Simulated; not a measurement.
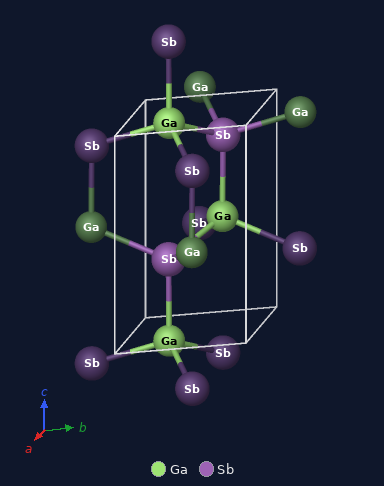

The crystal in a ball-and-stick representation, seen slightly off an axis. Atoms at the boundary of the unit cell (the box) are drawn once for each face, edge or corner they touch. Outside the box, the atoms bonded to those within are drawn, in fainter colours. Cell: a = 4.621 Å, b = 4.619 Å, c = 7.610 Å, α = 90.00°, β = 90.00°, γ = 120.02°.

Notes on the structure:

- The material is GaSb.
- Strictly the space group is Cmc2_1 (No. 36, within 0.01 Å). It is a distorted form of a primitive hexagonal structure, space group P6_3mc (No. 186) within 0.25 Å: wurtzite.
- The cell comprises 2 formula units: 2 Ga, 2 Sb.
- Ga bonds to four Sb in a tetrahedral arrangement at about 2.8 Å. Sb bonds to four Ga in a tetrahedral arrangement at about 2.8 Å.
- The bonds build a three-dimensional framework.

Its origin is a structure listed in the Materials Project, with elements exchanged, so it need not be a known form of the compound. The cell was then strained or its atoms displaced on purpose. An electronic-structure calculation with the program was run on it.

At this level of theory the cell isn't at rest (stretched, at -5 GPa), so its distances can differ from those at equilibrium, the more so the softer the solid.

The PBE single point behind this (4 atoms in its input) needed 39 s of wall time on one thread (processor not recorded). The program was a development build.
